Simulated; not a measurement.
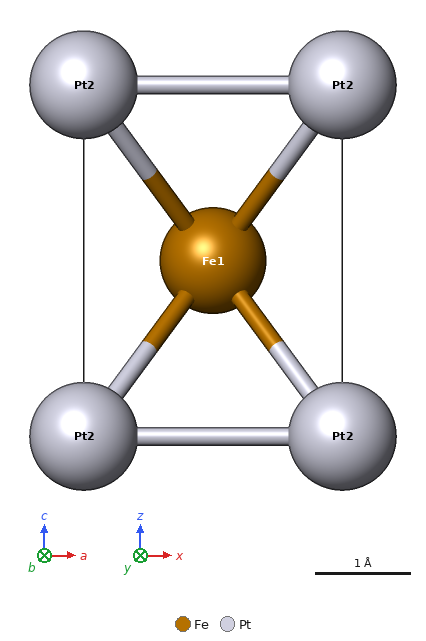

Energy scan for a crystal of FePt (P4/mmm), in which the cell is strained in shear in the xz plane, with the atoms kept at their fractional coordinates. x, y and z are the Cartesian axes of the input. The picture shows the reference cell. The picture is a ball-and-stick view of the cell of the calculation, seen along the b axis.

The calculation used DFT PBEsol, scalar-relativistic, plane waves, PAW. Settings: plane-wave cutoff 420 eV; k-point mesh 18 × 18 × 14; occupations gaussian; smearing width 0.15 eV; collinear spin. Energies (free energies at the smearing named) are counted from the cell as listed in its source, which wasn't relaxed.

The input:
```yaml
crystal:
  lattice:
    - [2.7216540008, 0.0, 0.0]
    - [0.0, 2.7216540008, 0.0]
    - [0.0, 0.0, 3.7]
  atoms:
    - { symbol: Fe, position: [0.5, 0.5, 0.5], spin: 3.25 }
    - { symbol: Pt, position: [0.0, 0.0, 0.0], spin: 0.45 }
basis:
  ecutwfc: 420
kpoints:
  mp_grid: { grid: [18, 18, 14] }
hamiltonian:
  xc: pbesol
scf:
  occupations: { method: gaussian, width: 0.15 }
output:
  forces: true
  stress: true
  eigenvalues: true
  populations: true
  write_density: true
  write_potential: true
  elf: true
  volumetric_format: npy
magnetization:
  spin_polarized: true
```

Run as
```bash
dft run input.yaml --threads 1 --pin off --max-ram 2560MiB --backend cpu --events-out ev --progress --plain --runs-dir out
```

> What energies does the calculation give (the strain: −0.020, −0.010, 0.000, 0.005, 0.015)?

```tsv
engineering shear strain	E − E(ref) (meV/atom)
−0.020	2.06
−0.010	0.52
0.000	0.00
0.005	0.13
0.015	1.16
```

The lowest computed point lies at the strain 0.00 (0.00 meV/atom). The unrelaxed reference is under a pressure of −4.5 GPa. The distortion takes the space group from P4/mmm to P2/m. At the strain −0.02 the cell of the drawing goes β 90.0° → 91.1°.

Cost: 5 of the runs behind this (PBEsol single point; inputs of 2 atoms) took 27 to 79 s of wall time each (median 78 s), on one thread of Intel Xeon 6975P-C (Granite Rapids). The hosts were shared with other jobs. The program was a development build.
